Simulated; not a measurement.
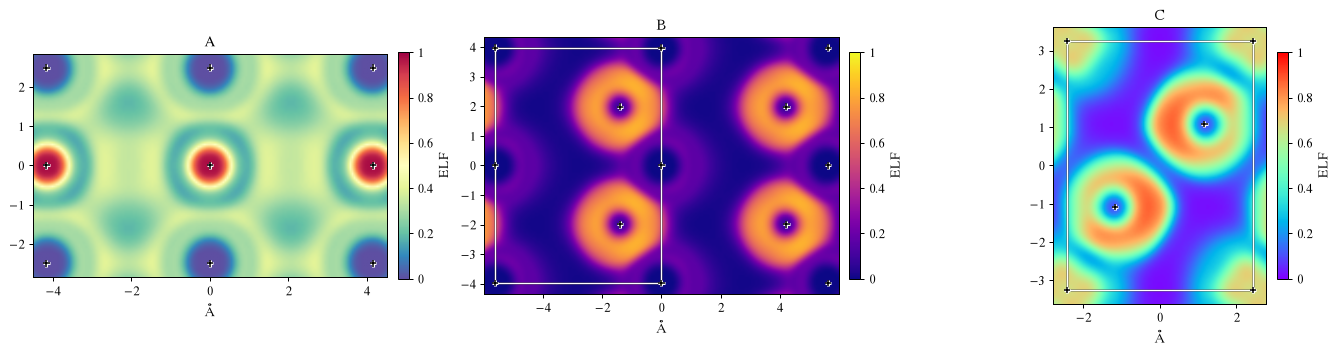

The ELF of 3 systems, each on a plane through atoms (crosses mark nuclei in the plane).

Method: DFT PBEsol, scalar-relativistic, plane waves, PAW.

System 1: ZnSe, the (101) plane of the conventional cell. Space group F-43m.

```
Zn Se
1.0
     5.63320    0.00000    0.00000
     0.00000    0.00000   -5.63320
     0.00000    5.63320    0.00000
Zn Se
4 4
Direct
  0.50000 0.50000 0.00000
  0.00000 0.50000 0.50000
  0.00000 0.00000 0.00000
  0.50000 0.00000 0.50000
  0.75000 0.75000 0.25000
  0.25000 0.75000 0.75000
  0.25000 0.25000 0.25000
  0.75000 0.25000 0.75000
```

System 2: PtSe2, the (110) plane of the conventional cell. Space group P-3m1.

```
Pt Se
1.0
     3.76072    0.00000    0.00000
    -1.88036    3.25688    0.00000
     0.00000    0.00000    4.86331
Pt Se
1 2
Direct
  0.00000 0.00000 0.00000
  0.33333 0.66667 0.26068
  0.66667 0.33333 0.73932
```

System 3: Co3Sn2, the (100) plane of the conventional cell. Space group P-6m2; a cell that goes back to a database of computed crystals (as listed there, or changed since), not necessarily the ambient phase; spin-polarised.

```
Co Sn
1.0
     4.16314    0.00000    0.00000
    -2.08157    3.60539    0.00000
     0.00000    0.00000    4.99313
Co Sn
3 2
Direct
  0.00000 0.00000 0.74610
  0.00000 0.00000 0.25390
  0.66667 0.33333 0.00000
  0.66667 0.33333 0.50000
  0.33333 0.66667 0.00000
```

Match each panel to its system.

Answer. Panel A is system 3, Co3Sn2: the plane holds Co and Sn. Co–Sn (2.50 Å): the ELF is about 0.35 at the midpoint. Panel B is system 1, ZnSe: the plane holds Zn and Se. Zn–Se (2.44 Å): the ELF is about 0.60 at the midpoint. Panel C is system 2, PtSe2: the plane holds Pt and Se. Pt–Se (2.51 Å): the ELF is about 0.50 at the midpoint.

Wall times: PBEsol cell relaxation (2 runs, 2 to 3 atoms), 12 to 80 s each on one thread; PBEsol single point (5 atoms), 83 s on 2 threads. They ran on various Arm Neoverse and Intel Xeon processors. Launch command of the longest: `dft run input.yaml --threads 2 --pin off --max-ram 5120MiB --backend cpu --events-out ev --progress --plain --runs-dir out`. Each time covers all that its run computed. The hosts were shared, and the program was a development build.
